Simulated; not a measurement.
Ta₂₃NbN₂₄: single-point calculation (part 2 of 2)

The same run, continued: Ta₂₃NbN₂₄ (defect cell, 48 atoms in the cell); DFT PBE, scalar-relativistic, plane waves, PAW, spin-polarised; cutoff 420 eV, 2×2×2 k-mesh, Gaussian smearing of 0.05 eV, collinear spins. The structure derives from an entry of the Crystallography Open Database.

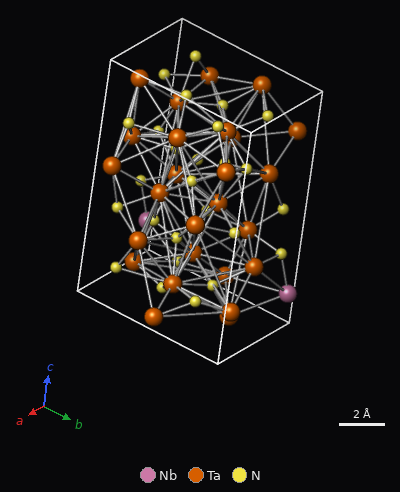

The input geometry (ball-and-stick view of the cell of the calculation, seen slightly off an axis). An atom can appear more than once, as a periodic image.

## Output, continued
```
  k-point 0 ↑: bands = ["-46.9506", "-46.6170", "-46.5728", "-46.3427", "-46.3052", "-46.2504", "-46.1948", "-46.1802", "-46.1609", "-46.1265", ... 56 levels left out ..., "-12.7210", "-12.6972", "-12.6747", "-12.6544", "-12.6348", "-12.5983", "-12.5659", "-12.5549", "-12.5140", "-12.4720", "-12.4503", "-12.4399", "-12.3893", "-12.3529", "-12.3101", "-12.2756", "-12.2254", "-12.1928", "-12.1586", "-12.1267", "-12.0786", "-12.0387", "-11.9966", "-11.8891", "-11.8248", "-11.6962", "-11.5036", "-9.8506", "-9.7069",
      "-9.4762", "3.5780", "5.0452", "5.0490", "5.3576", "5.3854", "5.4776", "5.6542", "5.6678", "5.8200", "5.8623", "5.9652", "6.0204", "6.0955", "6.1423", "6.2431", "6.2751", "6.3920", "6.4526", "6.5508", "6.6566", "6.8279", "6.8777", "7.1102", "7.3101", "12.9621", "13.0911", "13.3222", "13.3415", "13.4287", "13.5285", "13.6741", "13.8299", "13.9147", "13.9889", "14.0528", "14.0556", "14.1535", "14.2610", "14.3364",
      "14.4188", "14.5308", "14.5477", "14.6996", "14.7623", "14.8475", "14.8803", "14.9782", "15.0166", "15.0947", "15.1520", "15.2127", "15.2731", "15.3305", "15.3914", "15.4415", "15.4928", "15.5895", "15.6577", "15.7606", "15.8250", "15.8866", "15.9917", "16.0250", "16.2152", "16.2553", "16.3456", "16.3737", "16.4141", "16.5558", "16.6238", "16.6877", "16.7274", "16.8114", "16.8950", "17.0374", "17.0721", "17.1494", "17.2782", "17.3709",
      "17.4598", "17.6081", "17.6714", "17.7504", "17.8138", "17.8746", "17.9499", "18.0547", "18.1095", "18.2499", "18.2768", "18.4201", "18.5652", "18.7415", "18.8186", "18.9654", "19.1057", "19.1868", "19.3161", "19.4270", "19.5664", "19.6514", "19.7520", "19.9412", "20.0301", "20.1284", "20.1748", "20.2591", "20.2921", "20.4280", "20.5100", "20.5414", "20.6967", "20.8326", "20.9242", "21.0878", "21.1889", "21.5662", "21.6315", "21.7798",
      "21.8875", "22.0783", "22.1534", "22.2921", "22.3997", "22.6498", "22.7276", "22.7561", "22.9757", "23.0678", "23.2076", "23.2927", "23.4260", "23.5355", "23.6060", "23.6602", "23.7269", "23.9505", "24.0574", "24.1617", "24.2164", "24.2615", "24.2796", "24.5264", "24.5330", "24.6660", "24.7962", "24.8666", "24.8866", "24.9451", "25.0559", "25.1974", "25.2043", "25.2783", "25.3152", "25.4231", "25.5142", "25.6253", "25.6469", "25.7451",
      "25.7822", "25.8166", "26.0191", "26.0764", "26.1589", "26.2183", "26.2868", "26.3515", "26.5153", "26.5555", "26.6795"]
  k-point 1 ↑: bands = ["-46.9506", "-46.6170", "-46.5728", "-46.3427", "-46.3052", "-46.2504", "-46.1940", "-46.1815", "-46.1608", "-46.1260", ... 56 levels left out ..., "-12.7138", "-12.7082", "-12.6745", "-12.6533", "-12.6310", "-12.5857", "-12.5542", "-12.5334", "-12.5124", "-12.4805", "-12.4496", "-12.4352", "-12.4142", "-12.3603", "-12.3230", "-12.2774", "-12.2236", "-12.1899", "-12.1617", "-12.1230", "-12.1002", "-12.0126", "-12.0051", "-11.8886", "-11.8272", "-11.6974", "-11.5055", "-9.8508", "-9.7069",
      "-9.4764", "3.8456", "4.2613", "5.2905", "5.3721", "5.4577", "5.5423", "5.6726", "5.7336", "5.8332", "5.9320", "6.0011", "6.0447", "6.1292", "6.1581", "6.2011", "6.3058", "6.3859", "6.4377", "6.5134", "6.6098", "6.7947", "6.8996", "7.1254", "7.2887", "13.0020", "13.0994", "13.2552", "13.3666", "13.4468", "13.5659", "13.6293", "13.6745", "13.8370", "13.9696", "14.0069", "14.1089", "14.1945", "14.3212", "14.3541",
      "14.4229", "14.4785", "14.6016", "14.6547", "14.6926", "14.8426", "14.8886", "14.9349", "15.0308", "15.1041", "15.1386", "15.1680", "15.2544", "15.3460", "15.3993", "15.4638", "15.5615", "15.6362", "15.7967", "15.8306", "15.9191", "15.9794", "16.0513", "16.0956", "16.1620", "16.1914", "16.2855", "16.3221", "16.4183", "16.4899", "16.6069", "16.6857", "16.8050", "16.9202", "16.9765", "17.0195", "17.0838", "17.1761", "17.2373", "17.2691",
      "17.4176", "17.4806", "17.5704", "17.6688", "17.7036", "17.7894", "18.0164", "18.0888", "18.1701", "18.2825", "18.3909", "18.4846", "18.6078", "18.6740", "18.7684", "18.9913", "19.0465", "19.1293", "19.2766", "19.4169", "19.6134", "19.6637", "19.7261", "19.8381", "19.9358", "20.0850", "20.1124", "20.2493", "20.3165", "20.3885", "20.5702", "20.6913", "20.7848", "20.9057", "21.0476", "21.2166", "21.2777", "21.4944", "21.7259", "21.7598",
      "22.1691", "22.1828", "22.2745", "22.3553", "22.3791", "22.6358", "22.6484", "22.7172", "22.8429", "22.8960", "23.0745", "23.1750", "23.3730", "23.4373", "23.4932", "23.6920", "23.8270", "23.9155", "24.0013", "24.0737", "24.1096", "24.2466", "24.3392", "24.4464", "24.4859", "24.5793", "24.6482", "24.7166", "24.9288", "25.0323", "25.0395", "25.1661", "25.2906", "25.3641", "25.4459", "25.4990", "25.5723", "25.5989", "25.7219", "25.7432",
      "25.8123", "25.9554", "26.0448", "26.1247", "26.1983", "26.3174", "26.3629", "26.4061", "26.4530", "26.5194", "26.6517"]
  k-point 2 ↑: bands = ["-46.9505", "-46.6170", "-46.5728", "-46.3426", "-46.3053", "-46.2496", "-46.1934", "-46.1804", "-46.1604", "-46.1275", ... 56 levels left out ..., "-12.7203", "-12.6928", "-12.6680", "-12.6432", "-12.6362", "-12.5879", "-12.5547", "-12.5419", "-12.5141", "-12.4813", "-12.4479", "-12.4233", "-12.4158", "-12.3326", "-12.2847", "-12.2532", "-12.2256", "-12.2025", "-12.1853", "-12.1443", "-12.0960", "-12.0528", "-12.0447", "-11.8905", "-11.8582", "-11.6906", "-11.5031", "-9.8505", "-9.7082",
      "-9.4765", "4.2064", "4.4681", "5.0033", "5.1750", "5.3901", "5.4647", "5.6204", "5.6988", "5.7905", "5.9177", "5.9417", "6.0204", "6.1148", "6.1330", "6.2032", "6.2784", "6.3725", "6.5217", "6.5576", "6.6883", "6.7977", "6.8962", "7.1066", "7.4406", "12.9420", "13.0662", "13.1906", "13.3069", "13.5780", "13.6907", "13.7196", "13.7835", "13.8894", "13.9002", "14.0158", "14.0562", "14.1708", "14.1967", "14.3350",
      "14.4367", "14.4841", "14.5148", "14.6439", "14.6756", "14.7646", "14.8469", "14.9420", "15.0169", "15.0878", "15.2333", "15.2889", "15.3355", "15.3952", "15.4426", "15.5740", "15.6299", "15.6485", "15.7345", "15.8196", "15.8697", "15.9226", "15.9407", "16.0393", "16.0613", "16.2436", "16.2829", "16.3380", "16.4733", "16.5517", "16.6156", "16.6653", "16.7069", "16.8664", "16.8845", "16.9748", "17.0032", "17.1337", "17.1943", "17.2349",
      "17.4632", "17.5161", "17.6158", "17.6930", "17.7774", "17.9417", "18.0233", "18.0853", "18.1881", "18.2729", "18.3493", "18.4192", "18.5061", "18.6298", "18.7365", "19.0213", "19.2474", "19.3200", "19.4310", "19.4782", "19.5949", "19.7099", "19.8366", "19.8997", "19.9795", "20.0736", "20.1798", "20.1943", "20.2967", "20.3945", "20.4467", "20.6524", "20.6621", "20.9999", "21.0389", "21.1698", "21.2847", "21.3717", "21.6562", "21.7016",
      "21.8117", "21.9495", "22.1881", "22.3079", "22.4093", "22.6350", "22.6963", "22.7739", "22.8541", "22.9716", "23.1908", "23.2380", "23.3866", "23.5541", "23.6214", "23.6452", "23.7658", "23.8997", "24.0163", "24.1571", "24.2725", "24.2973", "24.3393", "24.4268", "24.5321", "24.5504", "24.6716", "24.7685", "24.8130", "25.0487", "25.0902", "25.1834", "25.2758", "25.3291", "25.4106", "25.4794", "25.5664", "25.5800", "25.7251", "25.8440",
      "25.8563", "25.9844", "26.0303", "26.0969", "26.1393", "26.1484", "26.2831", "26.3752", "26.4147", "26.5067", "26.5865"]
  k-point 7 ↓: bands = ["-46.9505", "-46.6169", "-46.5726", "-46.3427", "-46.3052", "-46.2486", "-46.1933", "-46.1792", "-46.1618", "-46.1277", ... 56 levels left out ..., "-12.7096", "-12.6992", "-12.6869", "-12.6347", "-12.5909", "-12.5516", "-12.5363", "-12.5248", "-12.5092", "-12.4982", "-12.4440", "-12.4349", "-12.4228", "-12.3740", "-12.2952", "-12.2640", "-12.2359", "-12.1903", "-12.1603", "-12.1408", "-12.1009", "-12.0680", "-12.0118", "-11.9331", "-11.8728", "-11.7038", "-11.4986", "-9.8526", "-9.7094",
      "-9.4782", "4.6115", "4.8199", "4.9168", "4.9551", "5.1238", "5.2755", "5.6531", "5.6590", "5.7662", "5.8123", "5.8993", "5.9423", "6.0655", "6.0779", "6.2357", "6.2506", "6.3976", "6.5593", "6.5821", "6.7503", "6.7716", "7.0094", "7.2439", "7.4505", "12.9411", "13.1568", "13.1850", "13.3888", "13.4398", "13.5256", "13.6020", "13.6883", "13.8579", "13.9024", "13.9908", "14.1260", "14.2021", "14.2416", "14.3475",
      "14.3912", "14.4668", "14.5073", "14.5910", "14.6654", "14.7751", "14.8336", "14.9084", "14.9911", "15.0903", "15.2241", "15.3176", "15.3910", "15.4308", "15.4561", "15.6206", "15.6575", "15.6830", "15.7107", "15.7827", "15.8805", "15.9156", "16.0750", "16.0899", "16.1466", "16.1862", "16.3029", "16.3935", "16.4662", "16.6421", "16.6641", "16.7252", "16.7667", "16.8473", "16.9586", "17.0016", "17.0380", "17.1437", "17.1674", "17.2559",
      "17.3424", "17.4890", "17.5131", "17.6960", "17.7709", "17.8602", "17.9163", "17.9636", "18.0444", "18.0913", "18.3683", "18.4678", "18.6395", "18.7686", "18.8635", "19.0845", "19.1815", "19.3067", "19.4042", "19.5478", "19.5681", "19.6153", "19.7321", "19.7711", "19.8222", "20.0135", "20.1065", "20.1532", "20.2238", "20.3555", "20.4392", "20.6399", "20.8794", "20.9323", "21.0851", "21.1892", "21.3742", "21.4177", "21.4945", "21.6590",
      "21.9527", "22.0930", "22.1545", "22.2709", "22.4831", "22.6201", "22.9221", "22.9788", "23.0366", "23.2112", "23.2440", "23.2899", "23.5277", "23.5375", "23.7327", "23.7821", "23.8234", "23.9518", "24.0909", "24.1366", "24.1909", "24.2754", "24.4316", "24.5398", "24.5929", "24.6577", "24.6936", "24.8239", "24.9094", "25.0191", "25.1102", "25.1281", "25.1826", "25.2638", "25.3784", "25.4193", "25.5462", "25.6404", "25.6802", "25.7771",
      "25.8061", "25.8565", "25.9971", "26.0798", "26.1526", "26.3286", "26.3802", "26.4597", "26.4905", "26.5322", "26.5832"]
--- Löwdin populations: 48 sites ---
  site symbol       q [e]    m [muB]
     0     Nb     12.4860     0.0000
     1     Ta     12.1137    -0.0000
     2     Ta     12.2969    -0.0000
     3     Ta     12.2653    -0.0000
     4     Ta     12.3988    -0.0000
     5     Ta     12.0764    -0.0000
     6     Ta     12.4160     0.0000
     7     Ta     12.3408     0.0000
     8     Ta     12.1929     0.0000
     9     Ta     12.2967    -0.0000
    10     Ta     12.1855    -0.0000
    11     Ta     12.5214    -0.0000
    12     Ta     12.2230    -0.0000
    13     Ta     12.0842    -0.0000
    14     Ta     12.4106    -0.0000
    15     Ta     12.4101    -0.0000
    16     Ta     12.1478     0.0000
    17     Ta     12.3717     0.0000
    18     Ta     12.3233     0.0000
    19     Ta     12.3918    -0.0000
    20     Ta     12.0125    -0.0000
    21     Ta     12.4110     0.0000
    22     Ta     12.6230    -0.0000
    23     Ta     12.2400    -0.0000
    24      N      5.6593     0.0000
    25      N      5.5816    -0.0000
    26      N      5.6243     0.0000
    27      N      5.5917     0.0000
    28      N      5.4751     0.0000
    29      N      5.6397    -0.0000
    30      N      5.6060     0.0000
    31      N      5.6599    -0.0000
    32      N      5.6443     0.0000
    33      N      5.6330    -0.0000
    34      N      5.6733    -0.0000
    35      N      5.6289    -0.0000
    36      N      5.6288     0.0000
    37      N      5.6566     0.0000
    38      N      5.6502     0.0000
    39      N      5.5250     0.0000
    40      N      5.5580     0.0000
    41      N      5.6320     0.0000
    42      N      5.5962     0.0000
    43      N      5.5937     0.0000
    44      N      5.6885     0.0000
    45      N      5.6006    -0.0000
    46      N      5.6393     0.0000
    47      N      5.6399    -0.0000
  spilling = 0.004479 (of n_electrons = 432.000000)
--- Bader charges: 48 sites ---
  site symbol  charge [e]  shift [e]    m [muB]
     0     Nb      1.4790     0.0000     0.0000
     1     Ta      1.8886     0.0042     0.0000
     2     Ta      1.6682     0.0026     0.0000
     3     Ta      1.4881     0.0035     0.0000
     4     Ta      1.4117     0.0061     0.0000
     5     Ta      2.0569     0.0041     0.0000
     6     Ta      1.3198     0.0038     0.0000
     7     Ta      1.6167     0.0035     0.0000
     8     Ta      1.7931     0.0045     0.0000
     9     Ta      1.5484     0.0011     0.0000
    10     Ta      1.7351     0.0021     0.0000
    11     Ta      0.9613     0.0005     0.0000
    12     Ta      1.6918     0.0012     0.0000
    13     Ta      1.9803     0.0065     0.0000
    14     Ta      1.3167     0.0013     0.0000
    15     Ta      1.3989     0.0047     0.0000
    16     Ta      1.8173     0.0042     0.0000
    17     Ta      1.3062     0.0012     0.0000
    18     Ta      1.4897     0.0035     0.0000
    19     Ta      1.4215     0.0033     0.0000
    20     Ta      2.1152     0.0031     0.0000
    21     Ta      1.4120     0.0029     0.0000
    22     Ta      0.8301     0.0025     0.0000
    23     Ta      1.6120     0.0034     0.0000
    24      N     -1.4958     0.0010     0.0000
    25      N     -1.5182     0.0041     0.0000
    26      N     -1.4765     0.0025     0.0000
    27      N     -1.5826     0.0029     0.0000
    28      N     -1.4295     0.0076     0.0000
    29      N     -1.5742     0.0017     0.0000
    30      N     -1.5331     0.0036     0.0000
    31      N     -1.6683     0.0013     0.0000
    32      N     -1.6300     0.0023     0.0000
    33      N     -1.5867     0.0036     0.0000
    34      N     -1.5993     0.0006     0.0000
    35      N     -1.5674     0.0039     0.0000
    36      N     -1.5905     0.0028     0.0000
    37      N     -1.6061     0.0046     0.0000
    38      N     -1.5762     0.0014     0.0000
    39      N     -1.4259     0.0051     0.0000
    40      N     -1.4850     0.0068     0.0000
    41      N     -1.5572     0.0027     0.0000
    42      N     -1.4685     0.0046     0.0000
    43      N     -1.6787     0.0034     0.0000
    44      N     -1.5728     0.0009     0.0000
    45      N     -1.6041     0.0053     0.0000
    46      N     -1.5891     0.0010     0.0000
    47      N     -1.5433     0.0042     0.0000
  estimated error of the sums over rays = 9.7e-4 e
```

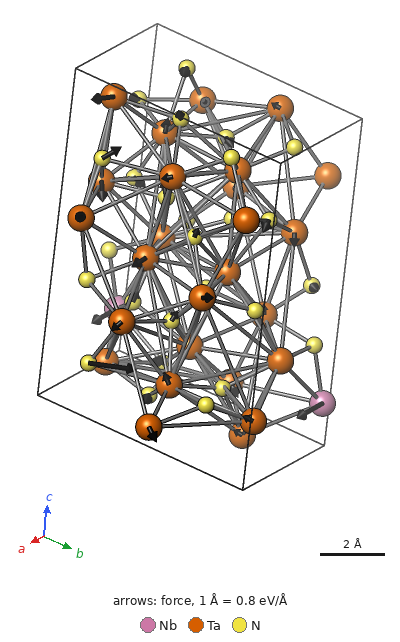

Forces on the atoms as black arrows (ball-and-stick view of the cell of the calculation, seen slightly off an axis); the smallest are left out. The largest act on N38 (1.28 eV/Å); Nb1 (1.05 eV/Å); Ta11 (0.78 eV/Å); Ta8 (0.67 eV/Å), among others. Atoms are counted from 1 in the order of the input and aren't labelled in the picture. The geometry is not a stationary point of this energy.

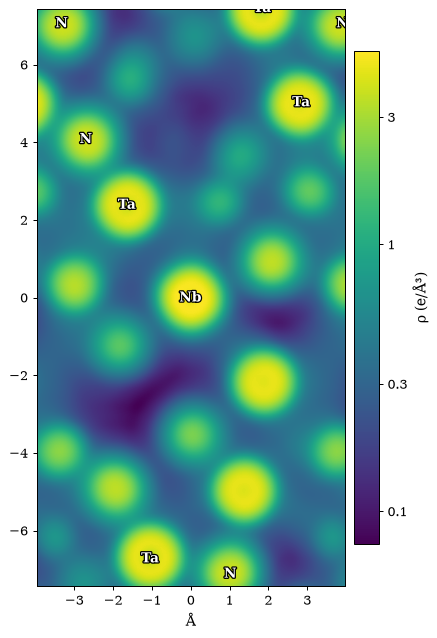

Valence charge density (pseudo) on the (101) plane of the calculation cell. Ta–N (2.00 Å): ρ at the midpoint is about 0.92 e/Å³. Ta–N (2.00 Å): ρ is about 0.92 e/Å³ halfway. Away from the nuclei the density in this plane falls to 0.08 e/Å³ at its lowest. The fields are those of the smooth PAW valence density.

## Summary

| quantity | value |
| --- | --- |
| outcome | converged |
| electrons treated | 432 |
| free energy | −242220.2077 eV |
| Fermi energy | 22.023 eV |
| gap on the k-point mesh | none (metallic) |
| net moment of the cell | 0.00 μB |
| integrated absolute moment | 0.00 μB |
| largest force (length of the vector) | 1.276 eV/Å |
| wall time | 6.2 min (CPU time 48 min) |
| peak memory | 4.9 GiB |

Warnings of the run: starting moments were lost or changed. Spin–orbit coupling is left out, which matters for Ta.

Hardware: 8 threads of AMD EPYC 7R43 (Zen 3). The host was shared, and the program was a development build.
